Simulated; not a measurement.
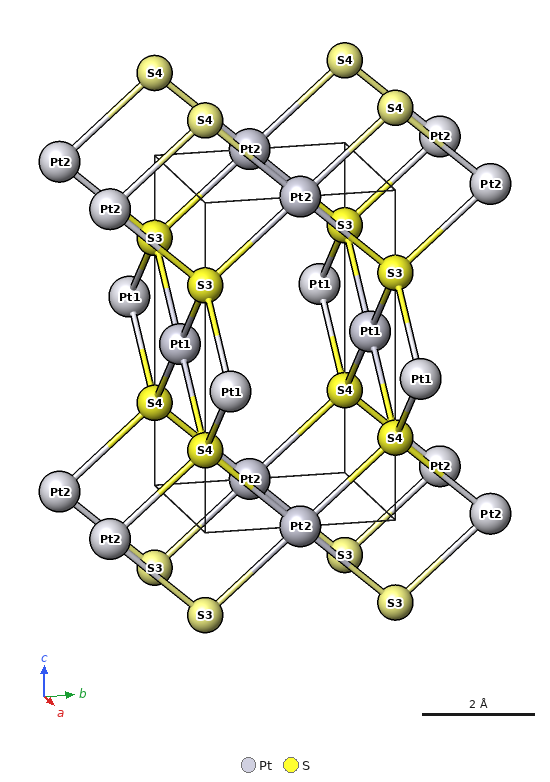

The input geometry of run A (ball-and-stick view of the cell of the calculation, seen slightly off an axis; neighbours outside the cell are drawn fainter; atoms are numbered from 1 in the order of the input). An atom can appear more than once, as a periodic image.

**PtS: a changed input and its effect**

System: PtS (P4₂/mmc, 4 atoms in the cell).
Method of run A: DFT, PBE, plane waves, PAW, no spin polarisation.

The structure comes from a database or a generator, so it may or may not be a known phase. Text and figures count atoms from 1; the logs count them from 0 in places.

### Input file, run A
```yaml
crystal:
  lattice:
    - [3.5315843988, 0.0, 0.0]
    - [0.0, 3.5315843988, 0.0]
    - [0.0, 0.0, 6.1122465055]
  atoms:
    - { symbol: Pt, position: [0.5, 0.0, 0.5] }
    - { symbol: Pt, position: [0.0, 0.5, 0.0] }
    - { symbol: S, position: [0.0, 0.0, 0.75] }
    - { symbol: S, position: [0.0, 0.0, 0.25] }
basis:
  ecutwfc: "550 eV"
kpoints:
  mp_grid: { grid: [10, 10, 6] }
hamiltonian:
  xc: pbe
scf:
  occupations: { method: gaussian, width: 0.02 }
output:
  forces: true
  eigenvalues: true
  stress: true
```

Launched with:
```bash
dft run input.yaml --threads 1 --pin off --max-ram 2560MiB --backend cpu --events-out ev --progress --plain --runs-dir out
```

Hardware: 1 thread of Intel Xeon (Sapphire Rapids), 128 GiB of memory available, shared host.

### Output, shortened to warnings, some set-up lines, iterations and results (run A)
```
Basis set: ecut = 550 eV, 2255 PW (Γ), exchange–correlation on 60×60×96 points (8 copies of the dense FFT grid, shifted against one another)
Symmetry: 16 space group operations
k-points: 84 of 600
Initial density: superposition of atomic densities (neutral atoms: chi_scale 0, normalization atom), corrected by the library's trained network
[...]
SCF iter   1: F=—  HF=-26851.904836 eV  |F-HF|=—  |Δ(HF+E_count)|=         —  Δρ=3.29e-3  dr2=7.16e-3  ethr=1.77e-3  ⟨swp⟩=6.1  Hψ=10704  notcnv=0
SCF iter   2: F=—  HF=-26851.905626 eV  |F-HF|=—  |Δ(HF+E_count)|=   7.90e-4  Δρ=1.64e-3  dr2=1.68e-3  ethr=1.49e-5  ⟨swp⟩=2.1  Hψ=4771  notcnv=0  defer=76
SCF iter   3: F=—  HF=-26851.906181 eV  |F-HF|=—  |Δ(HF+E_count)|=   5.55e-4  Δρ=6.04e-4  dr2=3.35e-4  ethr=3.50e-6  ⟨swp⟩=2.2  Hψ=3685  notcnv=0
SCF iter   4: F=—  HF=-26851.906298 eV  |F-HF|=—  |Δ(HF+E_count)|=   1.17e-4  Δρ=1.67e-4  dr2=2.52e-5  ethr=6.98e-7  ⟨swp⟩=2.1  Hψ=3391  notcnv=0
SCF iter   5: F=—  HF=-26851.906256 eV  |F-HF|=—  |Δ(HF+E_count)|=   4.14e-5  Δρ=3.48e-5  dr2=8.48e-7  ethr=5.25e-8  ⟨swp⟩=2.0  Hψ=3434  notcnv=0
SCF iter   6: F=-26851.906257 eV  HF=-26851.906257 eV  |F-HF|=1.65e-8  |Δ(HF+E_count)|=   5.03e-7  Δρ=8.44e-6  dr2=6.48e-8  ethr=2.08e-10  ⟨swp⟩=6.0  Hψ=10446  notcnv=0
SCF 1 converged in 6 iterations: F = -26851.906257 eV  dr2 = 6.48e-8
SCF converged after 6 iterations
Free energy (F): -26851.906257 eV
Harris-Foulkes:  -26851.906257 eV  (|F-HF|=1.65e-8)
Internal energy: -26851.906257 eV  (E = F + TS)
E sigma→0 (E₀):  -26851.906257 eV
Fermi energy:    12.033036 eV
--- Per-component energies (eV) ---
  E_band       = -601.654551
  E_kinetic    = 1493.000443
  E_local      = -4921.758965  (includes V_loc(G=0)·N_el)
  E_nonlocal   = 455.216497
  E_hartree    = 1870.806654
  E_xc         = -718.293774
  E_vxc        = -781.254324  (∫ρ·V_xc dr)
  E_paw        = -20109.233406  (= ΣΔE_a)
  E_vpaw       = -588.463203  (= ΣTr[D̂ρ^β])
  E_aug_tail   = 0.000204  (compensation charges beyond the density's cutoff)
  E_ewald      = -4921.643909
  E_smearing   = -0.000000  (= −TS)
  E_closure    = -0.000000  (closes the sum)
  Σ components = -26851.906257   (vs F -26851.906257, Δ=0.00e0)
--- Forces (eV/Å), atoms counted from 1 ---
  atom   1  Pt     0.00000000    -0.00000000    -0.00000000
  atom   2  Pt     0.00000000     0.00000000    -0.00000000
  atom   3  S      0.00000000     0.00000000    -0.00000000
  atom   4  S     -0.00000000     0.00000000     0.00000000
  max |Σ_I F_I| component: 6.94e-18 eV/Å
--- Stress (GPa, compression-positive) ---
       -0.012920      -0.000000      -0.000000
       -0.000000      -0.012920      -0.000000
       -0.000000      -0.000000      -0.025338
  P = ⅓ Tr σ = -0.0171 GPa (-0.171 kbar)
```

For run B the input was changed thus:
```diff
-    - [3.5315843988, 0.0, 0.0]
-    - [0.0, 3.5315843988, 0.0]
-    - [0.0, 0.0, 6.1122465055]
+    - [3.6288110334, 0.0, 0.0]
+    - [0.0, 3.6288110334, 0.0]
+    - [0.0, 0.0, 6.1364499827]
-  ecutwfc: "550 eV"
+  ecutwfc: 420
+  ecutrho_ratio: 4
```

How does run B compare with run A?

With the same functional and potentials, run B lies 25.6 meV per atom higher (other lines of the input change too). The gap on the mesh goes from 0.42 to 0.25 eV. The pressure goes from −0.02 to −6.36 GPa. The volume per atom goes from 19.06 to 20.20 Å³. The number of SCF iterations is the same. The plane waves at Γ go from 2255 to 1541. On the same kind of shared host run B took about 0.5 times as long.

### Output, shortened to warnings, some set-up lines, iterations and results (run B)
```
Basis set: ecut = 420 eV, 1541 PW (Γ), exchange–correlation on 50×50×90 points (8 copies of the dense FFT grid, shifted against one another)
Symmetry: 16 space group operations
k-points: 84 of 600
Initial density: superposition of atomic densities (neutral atoms: chi_scale 0, normalization atom), corrected by the library's trained network
[...]
SCF iter   1: F=—  HF=-26851.802418 eV  |F-HF|=—  |Δ(HF+E_count)|=         —  Δρ=3.49e-3  dr2=8.76e-3  ethr=1.77e-3  ⟨swp⟩=6.2  Hψ=10506  notcnv=0
SCF iter   2: F=—  HF=-26851.803181 eV  |F-HF|=—  |Δ(HF+E_count)|=   7.63e-4  Δρ=1.63e-3  dr2=1.83e-3  ethr=1.83e-5  ⟨swp⟩=2.1  Hψ=4777  notcnv=0  defer=81
SCF iter   3: F=—  HF=-26851.803653 eV  |F-HF|=—  |Δ(HF+E_count)|=   4.72e-4  Δρ=6.49e-4  dr2=4.21e-4  ethr=3.81e-6  ⟨swp⟩=2.2  Hψ=3717  notcnv=0
SCF iter   4: F=—  HF=-26851.803815 eV  |F-HF|=—  |Δ(HF+E_count)|=   1.61e-4  Δρ=1.78e-4  dr2=3.18e-5  ethr=8.76e-7  ⟨swp⟩=2.0  Hψ=3604  notcnv=0
SCF iter   5: F=—  HF=-26851.804008 eV  |F-HF|=—  |Δ(HF+E_count)|=   1.94e-4  Δρ=3.37e-5  dr2=8.60e-7  ethr=6.63e-8  ⟨swp⟩=2.0  Hψ=3474  notcnv=0
SCF iter   6: F=-26851.804009 eV  HF=-26851.804009 eV  |F-HF|=2.45e-8  |Δ(HF+E_count)|=   5.64e-7  Δρ=8.17e-6  dr2=5.78e-8  ethr=2.08e-10  ⟨swp⟩=6.0  Hψ=9850  notcnv=0
SCF 1 converged in 6 iterations: F = -26851.804009 eV  dr2 = 5.78e-8
SCF converged after 6 iterations
Free energy (F): -26851.804009 eV
Harris-Foulkes:  -26851.804009 eV  (|F-HF|=2.45e-8)
Internal energy: -26851.804009 eV  (E = F + TS)
E sigma→0 (E₀):  -26851.804009 eV
Fermi energy:    10.853744 eV
--- Per-component energies (eV) ---
  E_band       = -642.292587
  E_kinetic    = 1487.535432
  E_local      = -5075.511663  (includes V_loc(G=0)·N_el)
  E_nonlocal   = 455.679989
  E_hartree    = 1928.154569
  E_xc         = -716.053114
  E_vxc        = -778.218012  (∫ρ·V_xc dr)
  E_paw        = -20109.003833  (= ΣΔE_a)
  E_vpaw       = -588.080391  (= ΣTr[D̂ρ^β])
  E_aug_tail   = 0.000382  (compensation charges beyond the density's cutoff)
  E_ewald      = -4822.605771
  E_smearing   = -0.000000  (= −TS)
  E_closure    = -0.000000  (closes the sum)
  Σ components = -26851.804009   (vs F -26851.804009, Δ=0.00e0)
--- Forces (eV/Å), atoms counted from 1 ---
  atom   1  Pt     0.00000000     0.00000000     0.00000000
  atom   2  Pt     0.00000000     0.00000000     0.00000000
  atom   3  S     -0.00000000     0.00000000    -0.00000000
  atom   4  S      0.00000000     0.00000000     0.00000000
  max |Σ_I F_I| component: 8.13e-29 eV/Å
--- Stress (GPa, compression-positive) ---
       -6.361563       0.000000       0.000000
        0.000000      -6.361563       0.000000
        0.000000       0.000000      -6.365147
  P = ⅓ Tr σ = -6.3628 GPa (-63.628 kbar)
```

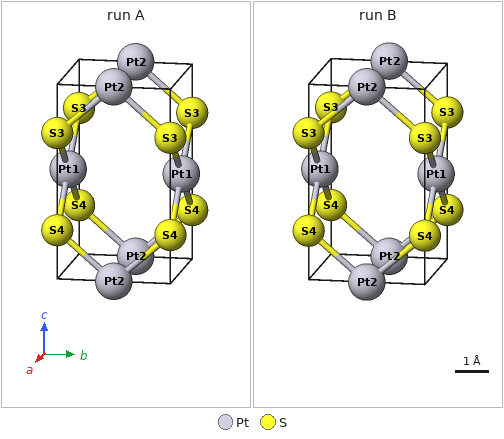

The two input geometries at one scale (ball-and-stick view of the cell of the calculation, seen slightly off an axis). No atom moves by more than 0.005 Å relative to the cell. The volume changes by +6.0 %, with a = b 3.532 → 3.629 Å (+2.8 %), c 6.112 → 6.136 Å (+0.4 %). Among the contacts that change: Pt1–S3 2.335 → 2.376 Å.

### The two runs side by side

```tsv
quantity	run A	run B
outcome	converged	converged
free energy per atom (eV)	−6712.9766	−6712.9510
gap on the mesh (eV)	0.42	0.25
pressure (GPa)	−0.02	−6.36
volume per atom (Å³)	19.06	20.20
largest force (eV/Å)	0.000	0.000
SCF iterations	6	6
irreducible k-points	84	84
plane waves at Γ	2255	1541
wall time (shared host)	12 s	6.1 s
```

For both runs: Spin–orbit coupling is left out, which matters for Pt. For run B: The cell is under a tension of 6.4 GPa at this level, so it is not at its volume of zero pressure.
